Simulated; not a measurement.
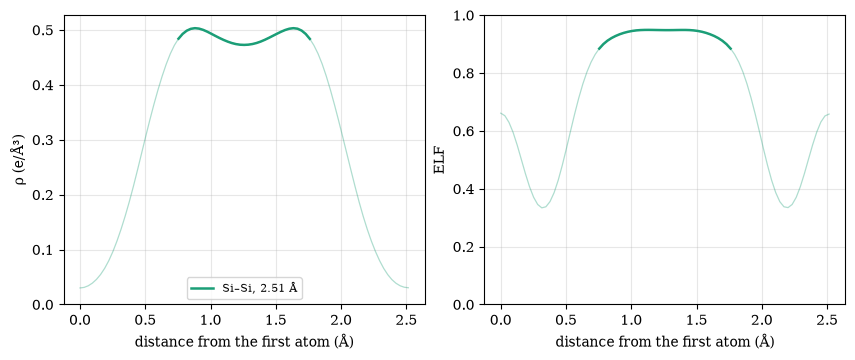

*Si. Valence pseudo-density and ELF along straight lines between neighbouring atoms. Thin, pale parts lie inside the atomic spheres.*

Space group I4₁/amd; changed on purpose from its base cell (strain +0.080 along x and y, +0.040 along z, atoms carried along); computed pressure about −12 GPa in this cell.

Method: DFT r2SCAN, scalar-relativistic, plane waves, PAW.

In a PAW calculation such maps are meaningful between the atoms, not at the nuclei.

```cif
data_structure
_symmetry_space_group_name_H-M 'P 1'
_symmetry_Int_Tables_number 1
_cell_length_a 4.1576
_cell_length_b 4.1576
_cell_length_c 5.6620
_cell_angle_alpha 90.000
_cell_angle_beta 90.000
_cell_angle_gamma 90.000
_cell_volume 97.87
loop_
_atom_site_label
_atom_site_type_symbol
_atom_site_fract_x
_atom_site_fract_y
_atom_site_fract_z
_atom_site_occupancy
Si1 Si 0.50000 0.50000 0.00000 1
Si2 Si 0.00000 0.00000 0.50000 1
Si3 Si 0.50000 0.00000 0.25000 1
Si4 Si 0.00000 0.50000 0.75000 1
```

What kind of bonding do the profiles show?

Si–Si (2.51 Å): ρ is about 0.47 e/Å³ halfway; the ELF peaks at about 0.95 between the atoms, as expected for localised, covalent bonding.

Timing: the r2SCAN single point behind this (2 atoms in its input) needed 2.5 s (wall time) on 2 threads of Arm Neoverse V2, with a peak memory of 0.44 GiB. The command was `dft run input.yaml --threads 2 --pin off --max-ram 5120MiB --backend cpu --events-out ev --progress --plain --runs-dir out`. The host was shared with other jobs. The program was a development build.
